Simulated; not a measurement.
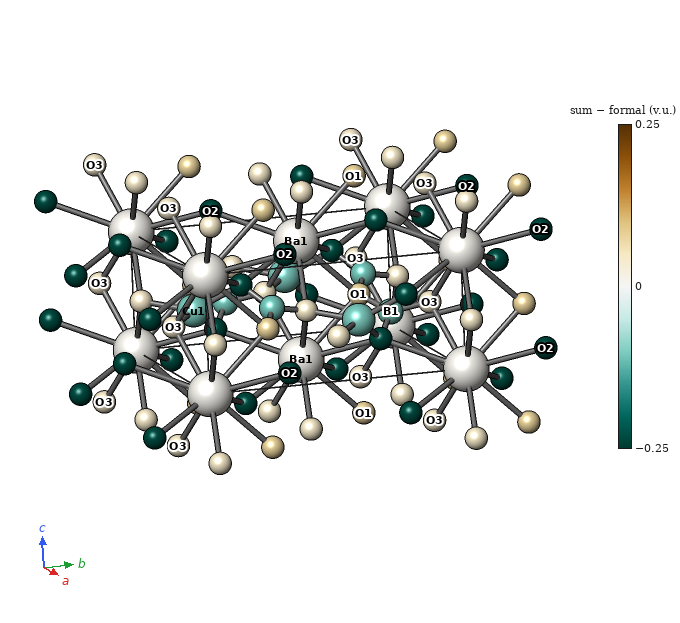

Atoms of BaCuB2O5 (C2, No. 5) coloured by their computed bond-valence sum less the size of their formal valence (view slightly off an axis).

Bond valence s = exp((R0 − d)/b), R0 fitted to published crystal structures with b = 0.37 Å; R0 in Å: Ba2+–O 2.279; B3+–O 1.365; Cu2+–O 1.664.

Source of the atomic positions: the end point of a relaxation (final pressure about 1 GPa) with DFT, PAW plane waves, pbe.

```
Ba B O Cu
1.0
     6.53677    0.00000    0.00000
     0.00000    9.23817    0.00000
    -0.42812    0.00000    3.97974
Ba B O Cu
2 4 10 2
Cartesian
  3.2684 4.6480 0.0000
  0.0000 0.0289 0.0000
  4.2670 7.4604 1.6153
  1.8417 7.4604 2.3644
  0.9986 2.8413 1.6153
  5.1101 2.8413 2.3644
  3.0543 6.8188 1.9899
  1.9402 2.1053 0.9695
  4.1685 2.1053 3.0102
  4.4828 8.7873 1.8747
  1.6259 8.7873 2.1050
  -0.2141 2.1997 1.9899
  5.2085 6.7244 0.9695
  0.9001 6.7244 3.0102
  1.2144 4.1682 1.8747
  4.8943 4.1682 2.1050
  3.0543 0.8522 1.9899
  -0.2141 5.4713 1.9899
```

Site labels: Ba1 at 0.500, 0.503, 0.000; B1 at 0.679, 0.808, 0.406; O1 at 0.500, 0.738, 0.500; O2 at 0.313, 0.228, 0.244; O3 at 0.717, 0.951, 0.471; Cu1 at 0.500, 0.092, 0.500.

Which site departs most from its formal valence?

O2, whose sum is 1.77 against 2: it is underbonded, its bonds being long for the ion.

Give the sums of all sites.

```csv
site,"x, y, z",formal valence,bond-valence sum,difference
Ba1,"0.500, 0.503, 0.000",+2,2.01,0.01
B1,"0.679, 0.808, 0.406",+3,2.89,-0.11
O1,"0.500, 0.738, 0.500",−2,2.08,0.08
O2,"0.313, 0.228, 0.244",−2,1.77,-0.23
O3,"0.717, 0.951, 0.471",−2,2.04,0.04
Cu1,"0.500, 0.092, 0.500",+2,1.90,-0.10
```

Is the structure strained by this measure?

The global instability index (root mean square of the differences over all atoms) is 0.13 v.u.: moderate strain, common in real structures. Cells relaxed with PBE tend to have slightly long bonds, which would lower such sums; a cell held at other lengths needn't follow.

The run behind this (9 atoms in its input) took 57 s (wall time) on 2 threads of Intel Xeon 6975P-C (Granite Rapids), with a peak memory of 0.6 GiB. The command was `dft run input.yaml --threads 2 --pin off --max-ram 4096MiB --backend cpu --events-out ev --progress --plain --runs-dir out`. The host was shared, and the program was a development build.
